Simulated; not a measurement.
## Run report: W, geometry relaxation (part 3 of 3)

W (slab, 17 atoms in the cell); DFT PBE+D3(BJ), scalar-relativistic, plane waves, PAW, spin-polarised; cutoff 420 eV, 6×6×1 k-mesh, Gaussian smearing of 0.1 eV, collinear spins. The structure derives from an entry of the Crystallography Open Database. The input holds or restrains some coordinates.

Geometry of the input (Å; fractional positions):
```
5.4724  0.0000  0.0000
-1.8241  5.1594  0.0000
0.0000  0.0000  25.7023
W  0.2500  0.2500  0.3307
W  0.2500  0.7500  0.3307
W  0.7500  0.2500  0.3307
W  0.7500  0.7500  0.3307
W  0.5000  0.5000  0.4176
W  0.5000  0.0000  0.4176
W  -0.0000  0.5000  0.4176
W  0.0000  0.0000  0.4176
W  0.7500  0.7500  0.5050
W  0.7500  0.2500  0.5050
W  0.2500  0.7500  0.5050
W  0.2500  0.2500  0.5050
W  0.0000  0.0000  0.5896
W  -0.0000  0.5000  0.5896
W  0.5000  0.0000  0.5896
W  0.5000  0.5000  0.5896
W  0.2500  0.2500  0.7001
```

### Output, continued
```
--- Relaxed structure (9 steps of the walk, 9 accepted, 0 SCFs on fresh bases) ---
  F+E_penalty+E_count = -176537.76772220 eV   max|allowed force component| = 2.709e-2 eV/Å
  atoms:
    - { symbol: W, position: [0.25000000000000006, 0.25000000000000006, 0.33070983510000007] }
    - { symbol: W, position: [0.25, 0.7500000000000001, 0.33070983510000007] }
    - { symbol: W, position: [0.75, 0.25, 0.33070983510000007] }
    - { symbol: W, position: [0.75, 0.7500000000000001, 0.33070983510000007] }
    - { symbol: W, position: [0.5000000000000001, 0.5000000000000001, 0.4176319187] }
    - { symbol: W, position: [0.5, 0.0, 0.4176319187] }
    - { symbol: W, position: [2.7755575615628914e-17, 0.5000000000000001, 0.4176319187] }
    - { symbol: W, position: [0.0, 0.0, 0.4176319187] }
    - { symbol: W, position: [0.75, 0.7500000000000001, 0.5029076293621362] }
    - { symbol: W, position: [0.75, 0.25, 0.5052081766717192] }
    - { symbol: W, position: [0.25, 0.7500000000000001, 0.5052081766717192] }
    - { symbol: W, position: [0.25000000000000006, 0.25000000000000006, 0.5047603523477838] }
    - { symbol: W, position: [-0.00884647250587311, -0.00884647250587311, 0.5897009279939178] }
    - { symbol: W, position: [0.007722547090420084, 0.49227745290957986, 0.5932898971992338] }
    - { symbol: W, position: [0.49227745290957997, 0.007722547090420098, 0.5932898971992338] }
    - { symbol: W, position: [0.5088464725058731, 0.5088464725058731, 0.5897009279939178] }
    - { symbol: W, position: [0.25000000000000006, 0.25000000000000006, 0.6612783495061033] }
--- Löwdin populations: 17 sites ---
  site symbol       q [e]    m [muB]
     0      W     13.9014     0.0000
     1      W     13.9138    -0.0000
     2      W     13.9138    -0.0000
     3      W     13.9045    -0.0000
     4      W     13.8330    -0.0000
     5      W     13.8286     0.0000
     6      W     13.8286     0.0000
     7      W     13.8330    -0.0000
     8      W     13.8744     0.0000
     9      W     13.8437    -0.0000
    10      W     13.8437    -0.0000
    11      W     13.8556     0.0000
    12      W     13.8508    -0.0000
    13      W     13.8139    -0.0000
    14      W     13.8139    -0.0000
    15      W     13.8508    -0.0000
    16      W     14.1321     0.0000
  spilling = 0.009094 (of n_electrons = 238.000000)
```

### Trajectory as extended XYZ (Å, eV, eV/Å), 9 frames, from step=1 to step=9
```
17
Lattice="5.4724 0.0000 0.0000 -1.8241 5.1594 0.0000 0.0000 0.0000 25.7023" Properties=species:S:1:pos:R:3:forces:R:3 step=1 energy=-176533.44411
W     0.9121    1.2899    8.5000    0.0000   0.0000   0.4571
W     0.0000    3.8696    8.5000    0.0000   0.0000   0.4940
W     3.6483    1.2899    8.5000    0.0000   0.0000   0.4940
W     2.7362    3.8696    8.5000    0.0000   0.0000   0.5010
W     1.8241    2.5797   10.7341    0.0094   0.0133  -0.4224
W     2.7362    0.0000   10.7341    0.0054  -0.0038  -0.4626
W    -0.9121    2.5797   10.7341   -0.0054   0.0038  -0.4626
W     0.0000    0.0000   10.7341   -0.0094  -0.0133  -0.4224
W     2.7362    3.8696   12.9801    0.0000   0.0000  -0.3321
W     3.6483    1.2899   12.9801    0.0000   0.0000  -0.1059
W     0.0000    3.8696   12.9801    0.0000   0.0000  -0.1059
W     0.9121    1.2899   12.9801    0.0000   0.0000  -0.1651
W     0.0000    0.0000   15.1549    0.1103   0.1560   1.1937
W    -0.9121    2.5797   15.1549    0.2418  -0.1709   0.7143
W     2.7362    0.0000   15.1549   -0.2418   0.1709   0.7143
W     1.8241    2.5797   15.1549   -0.1103  -0.1560   1.1937
W     0.9121    1.2899   17.9949    0.0000   0.0000  -3.2832
17
Lattice="5.4724 0.0000 0.0000 -1.8241 5.1594 0.0000 0.0000 0.0000 25.7023" Properties=species:S:1:pos:R:3:forces:R:3 step=2 energy=-176534.35674
W     0.9121    1.2899    8.5000    0.0000   0.0000   0.4567
W     0.0000    3.8696    8.5000    0.0000   0.0000   0.5293
W     3.6483    1.2899    8.5000    0.0000   0.0000   0.5293
W     2.7362    3.8696    8.5000    0.0000   0.0000   0.5114
W     1.8241    2.5797   10.7341   -0.0014  -0.0021  -0.4313
W     2.7362    0.0000   10.7341   -0.0329   0.0233  -0.4758
W    -0.9121    2.5797   10.7341    0.0329  -0.0233  -0.4758
W     0.0000    0.0000   10.7341    0.0014   0.0021  -0.4313
W     2.7362    3.8696   12.9707    0.0000   0.0000   0.1453
W     3.6483    1.2899   12.9815    0.0000   0.0000   0.2072
W     0.0000    3.8696   12.9815    0.0000   0.0000   0.2072
W     0.9121    1.2899   12.9815    0.0000   0.0000   0.1889
W    -0.0024   -0.0033   15.2090    0.1270   0.1796   1.1458
W    -0.9039    2.5739   15.1927    0.1744  -0.1233   0.5647
W     2.7280    0.0058   15.1927   -0.1744   0.1233   0.5647
W     1.8265    2.5831   15.2090   -0.1270  -0.1796   1.1458
W     0.9121    1.2899   17.7999    0.0000   0.0000  -4.3791
17
Lattice="5.4724 0.0000 0.0000 -1.8241 5.1594 0.0000 0.0000 0.0000 25.7023" Properties=species:S:1:pos:R:3:forces:R:3 step=3 energy=-176535.50964
W     0.9121    1.2899    8.5000    0.0000   0.0000   0.4321
W     0.0000    3.8696    8.5000    0.0000   0.0000   0.5554
W     3.6483    1.2899    8.5000    0.0000   0.0000   0.5554
W     2.7362    3.8696    8.5000    0.0000   0.0000   0.5194
W     1.8241    2.5797   10.7341    0.0041   0.0058  -0.3057
W     2.7362    0.0000   10.7341   -0.0636   0.0450  -0.4214
W    -0.9121    2.5797   10.7341    0.0636  -0.0450  -0.4214
W     0.0000    0.0000   10.7341   -0.0041  -0.0058  -0.3057
W     2.7362    3.8696   12.9767    0.0000   0.0000   0.0813
W     3.6483    1.2899   12.9891    0.0000   0.0000   0.3213
W     0.0000    3.8696   12.9891    0.0000   0.0000   0.3213
W     0.9121    1.2899   12.9885    0.0000   0.0000   0.2717
W     0.0029    0.0042   15.2604    0.1865   0.2637   1.2798
W    -0.8972    2.5692   15.2189    0.1673  -0.1183   0.6989
W     2.7214    0.0105   15.2189   -0.1673   0.1183   0.6989
W     1.8212    2.5755   15.2604   -0.1865  -0.2637   1.2798
W     0.9121    1.2899   17.6037    0.0000   0.0000  -5.5613
17
Lattice="5.4724 0.0000 0.0000 -1.8241 5.1594 0.0000 0.0000 0.0000 25.7023" Properties=species:S:1:pos:R:3:forces:R:3 step=4 energy=-176536.74069
W     0.9121    1.2899    8.5000    0.0000   0.0000   0.4872
W     0.0000    3.8696    8.5000    0.0000   0.0000   0.5428
W     3.6483    1.2899    8.5000    0.0000   0.0000   0.5428
W     2.7362    3.8696    8.5000    0.0000   0.0000   0.5882
W     1.8241    2.5797   10.7341    0.0083   0.0117  -0.2180
W     2.7362    0.0000   10.7341   -0.0758   0.0536  -0.2856
W    -0.9121    2.5797   10.7341    0.0758  -0.0536  -0.2856
W     0.0000    0.0000   10.7341   -0.0083  -0.0117  -0.2180
W     2.7362    3.8696   12.9826    0.0000   0.0000  -0.0206
W     3.6483    1.2899   13.0030    0.0000   0.0000   0.1676
W     0.0000    3.8696   13.0030    0.0000   0.0000   0.1676
W     0.9121    1.2899   13.0012    0.0000   0.0000   0.2959
W     0.0039    0.0055   15.2941    0.0993   0.1404   0.5309
W    -0.8941    2.5670   15.2436    0.2756  -0.1949   1.0085
W     2.7182    0.0127   15.2436   -0.2756   0.1949   1.0085
W     1.8203    2.5742   15.2941   -0.0993  -0.1404   0.5309
W     0.9121    1.2899   17.4088    0.0000   0.0000  -4.8425
17
Lattice="5.4724 0.0000 0.0000 -1.8241 5.1594 0.0000 0.0000 0.0000 25.7023" Properties=species:S:1:pos:R:3:forces:R:3 step=5 energy=-176537.47616
W     0.9121    1.2899    8.5000    0.0000   0.0000   0.4686
W     0.0000    3.8696    8.5000    0.0000   0.0000   0.5670
W     3.6483    1.2899    8.5000    0.0000   0.0000   0.5670
W     2.7362    3.8696    8.5000    0.0000   0.0000   0.5921
W     1.8241    2.5797   10.7341    0.0105   0.0149  -0.1735
W     2.7362    0.0000   10.7341   -0.1080   0.0764  -0.2358
W    -0.9121    2.5797   10.7341    0.1080  -0.0764  -0.2358
W     0.0000    0.0000   10.7341   -0.0105  -0.0149  -0.1735
W     2.7362    3.8696   12.9781    0.0000   0.0000   0.0510
W     3.6483    1.2899   13.0103    0.0000   0.0000   0.2509
W     0.0000    3.8696   13.0103    0.0000   0.0000   0.2509
W     0.9121    1.2899   13.0117    0.0000   0.0000   0.2522
W     0.0041    0.0057   15.2982   -0.3191  -0.4513  -0.6303
W    -0.8815    2.5581   15.2907    0.1384  -0.0979   0.3752
W     2.7056    0.0216   15.2907   -0.1384   0.0979   0.3752
W     1.8201    2.5740   15.2982    0.3191   0.4513  -0.6303
W     0.9121    1.2899   17.2181    0.0000   0.0000  -1.6698
17
Lattice="5.4724 0.0000 0.0000 -1.8241 5.1594 0.0000 0.0000 0.0000 25.7023" Properties=species:S:1:pos:R:3:forces:R:3 step=6 energy=-176537.74458
W     0.9121    1.2899    8.5000    0.0000   0.0000   0.4400
W     0.0000    3.8696    8.5000    0.0000   0.0000   0.5652
W     3.6483    1.2899    8.5000    0.0000   0.0000   0.5652
W     2.7362    3.8696    8.5000    0.0000   0.0000   0.5672
W     1.8241    2.5797   10.7341   -0.0003  -0.0004  -0.2537
W     2.7362    0.0000   10.7341   -0.1278   0.0904  -0.2215
W    -0.9121    2.5797   10.7341    0.1278  -0.0904  -0.2215
W     0.0000    0.0000   10.7341    0.0003   0.0004  -0.2537
W     2.7362    3.8696   12.9484    0.0000   0.0000  -0.2432
W     3.6483    1.2899   13.0233    0.0000   0.0000  -0.4184
W     0.0000    3.8696   13.0233    0.0000   0.0000  -0.4184
W     0.9121    1.2899   13.0084    0.0000   0.0000  -0.4319
W    -0.0345   -0.0488   15.1788    0.0438   0.0619   0.1589
W    -0.8573    2.5410   15.2761    0.0098  -0.0069   0.0702
W     2.6814    0.0387   15.2761   -0.0098   0.0069   0.0702
W     1.8587    2.6285   15.1788   -0.0438  -0.0619   0.1589
W     0.9121    1.2899   17.0234    0.0000   0.0000  -0.1332
17
Lattice="5.4724 0.0000 0.0000 -1.8241 5.1594 0.0000 0.0000 0.0000 25.7023" Properties=species:S:1:pos:R:3:forces:R:3 step=7 energy=-176537.75488
W     0.9121    1.2899    8.5000    0.0000   0.0000   0.4075
W     0.0000    3.8696    8.5000    0.0000   0.0000   0.5354
W     3.6483    1.2899    8.5000    0.0000   0.0000   0.5354
W     2.7362    3.8696    8.5000    0.0000   0.0000   0.5443
W     1.8241    2.5797   10.7341    0.0145   0.0205  -0.7835
W     2.7362    0.0000   10.7341   -0.1173   0.0830  -0.7271
W    -0.9121    2.5797   10.7341    0.1173  -0.0830  -0.7271
W     0.0000    0.0000   10.7341   -0.0145  -0.0205  -0.7835
W     2.7362    3.8696   12.9035    0.0000   0.0000   0.2062
W     3.6483    1.2899   12.9602    0.0000   0.0000   0.2561
W     0.0000    3.8696   12.9602    0.0000   0.0000   0.2561
W     0.9121    1.2899   12.9453    0.0000   0.0000   0.3258
W    -0.0327   -0.0462   15.1350    0.0010   0.0014  -0.0596
W    -0.8575    2.5411   15.2276    0.0244  -0.0173  -0.0079
W     2.6816    0.0386   15.2276   -0.0244   0.0173  -0.0079
W     1.8568    2.6259   15.1350   -0.0010  -0.0014  -0.0596
W     0.9121    1.2899   16.9708    0.0000   0.0000   0.0893
17
Lattice="5.4724 0.0000 0.0000 -1.8241 5.1594 0.0000 0.0000 0.0000 25.7023" Properties=species:S:1:pos:R:3:forces:R:3 step=8 energy=-176537.76772
W     0.9121    1.2899    8.5000    0.0000   0.0000   0.4242
W     0.0000    3.8696    8.5000    0.0000   0.0000   0.5462
W     3.6483    1.2899    8.5000    0.0000   0.0000   0.5462
W     2.7362    3.8696    8.5000    0.0000   0.0000   0.5569
W     1.8241    2.5797   10.7341    0.0099   0.0139  -0.5408
W     2.7362    0.0000   10.7341   -0.1212   0.0857  -0.4997
W    -0.9121    2.5797   10.7341    0.1212  -0.0857  -0.4997
W     0.0000    0.0000   10.7341   -0.0099  -0.0139  -0.5408
W     2.7362    3.8696   12.9259    0.0000   0.0000  -0.0271
W     3.6483    1.2899   12.9850    0.0000   0.0000  -0.0011
W     0.0000    3.8696   12.9850    0.0000   0.0000  -0.0011
W     0.9121    1.2899   12.9735    0.0000   0.0000  -0.0155
W    -0.0323   -0.0456   15.1567   -0.0078  -0.0111  -0.0024
W    -0.8557    2.5399   15.2489   -0.0114   0.0081   0.0232
W     2.6799    0.0398   15.2489    0.0114  -0.0081   0.0232
W     1.8564    2.6254   15.1567    0.0078   0.0111  -0.0024
W     0.9121    1.2899   16.9964    0.0000   0.0000   0.0106
17
Lattice="5.4724 0.0000 0.0000 -1.8241 5.1594 0.0000 0.0000 0.0000 25.7023" Properties=species:S:1:pos:R:3:forces:R:3 step=9 energy=-176537.76772
W     0.9121    1.2899    8.5000    0.0000   0.0000   0.4242
W     0.0000    3.8696    8.5000    0.0000   0.0000   0.5462
W     3.6483    1.2899    8.5000    0.0000   0.0000   0.5462
W     2.7362    3.8696    8.5000    0.0000   0.0000   0.5569
W     1.8241    2.5797   10.7341    0.0098   0.0139  -0.5407
W     2.7362    0.0000   10.7341   -0.1213   0.0858  -0.4997
W    -0.9121    2.5797   10.7341    0.1213  -0.0858  -0.4997
W     0.0000    0.0000   10.7341   -0.0098  -0.0139  -0.5407
W     2.7362    3.8696   12.9259    0.0000   0.0000  -0.0271
W     3.6483    1.2899   12.9850    0.0000   0.0000  -0.0011
W     0.0000    3.8696   12.9850    0.0000   0.0000  -0.0011
W     0.9121    1.2899   12.9735    0.0000   0.0000  -0.0156
W    -0.0323   -0.0456   15.1567   -0.0079  -0.0112  -0.0024
W    -0.8557    2.5399   15.2489   -0.0115   0.0081   0.0232
W     2.6799    0.0398   15.2489    0.0115  -0.0081   0.0232
W     1.8564    2.6254   15.1567    0.0079   0.0112  -0.0024
W     0.9121    1.2899   16.9964    0.0000   0.0000   0.0106
```

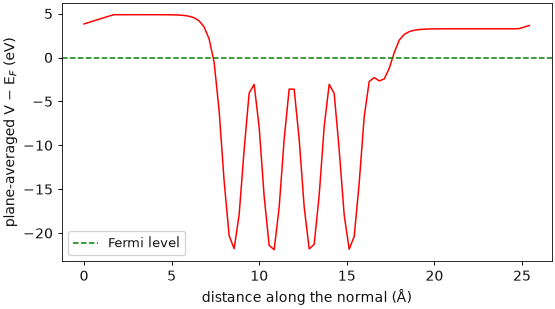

Figure 1. Plane average of the electrostatic potential energy of an electron across the cell, from the Fermi level. The vacuum level lies 3.28 eV above the Fermi level on the upper side and 4.88 eV on the lower.

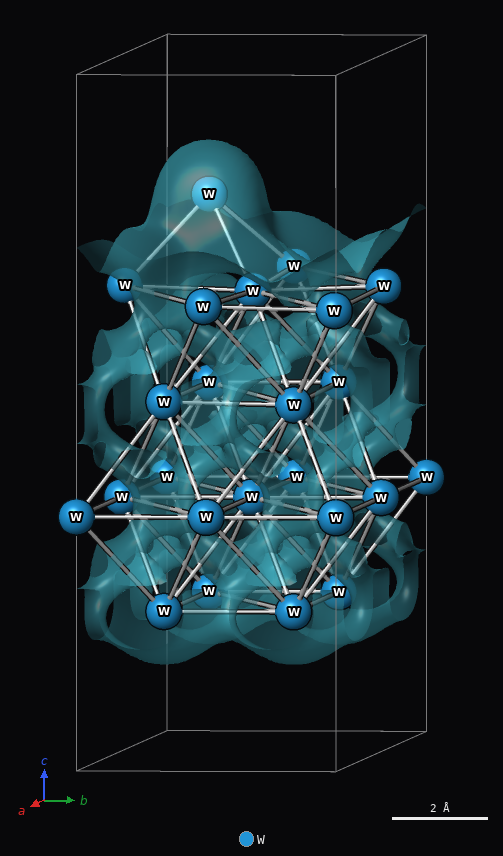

Figure 2. Isosurface of the valence pseudo-density at 0.3 e/Å³ (cyan), seen slightly off an axis. Sticks mark near contacts. At this value the density is joined into sheets; it holds about 90 % of the electrons treated as valence (semicore included). On the grid the lowest density along these lines, outside the cores, is 0.73 e/Å³ (W–W, 2.46 Å), 0.43 e/Å³ (W–W, 2.70 Å) and 0.41 e/Å³ (W–W, 2.75 Å). In a PAW calculation such maps are meaningful between the atoms, not at the nuclei.

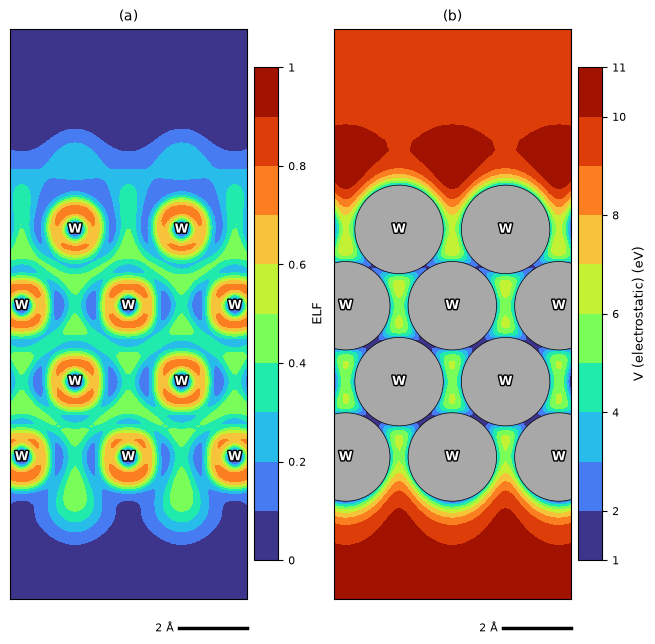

Figure 3. (a) electron localisation function; (b) electrostatic potential (local pseudopotential plus Hartree) felt by an electron on the (11̄0) plane of the calculation cell, a cut from vacuum to vacuum. Grey discs, where drawn, cover atomic cores. Atoms in the plane: W. The strong features right at W lie inside the PAW spheres (semicore, d or f shells) and say nothing about bonding.

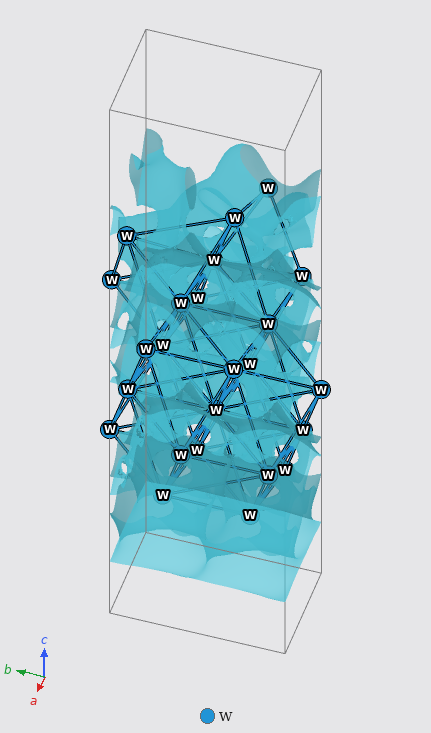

Figure 4. Isosurface of the ELF at 0.4 (cyan), seen at an oblique angle. Only the valence region is drawn (cores and ρ < 0.01 e/Å³ removed). Sticks mark near contacts. Profiles from the grid: W–W (2.46 Å): the ELF is about 0.45 at the midpoint, which marks metallic bonding. W–W (2.70 Å): the ELF is about 0.35 at the midpoint; no localised pair between them.

A run of the PBE+D3(BJ) relaxation behind this (17 atoms in its input) took 15 min on 4 threads of Intel Xeon Platinum 8375C (Ice Lake), with a peak memory of 3.4 GiB. The command was `dft run input.yaml --threads 4 --pin off --max-ram 10240MiB --backend cpu --events-out ev --progress --plain --runs-dir out`. The host was shared with other jobs. The program was a development build.
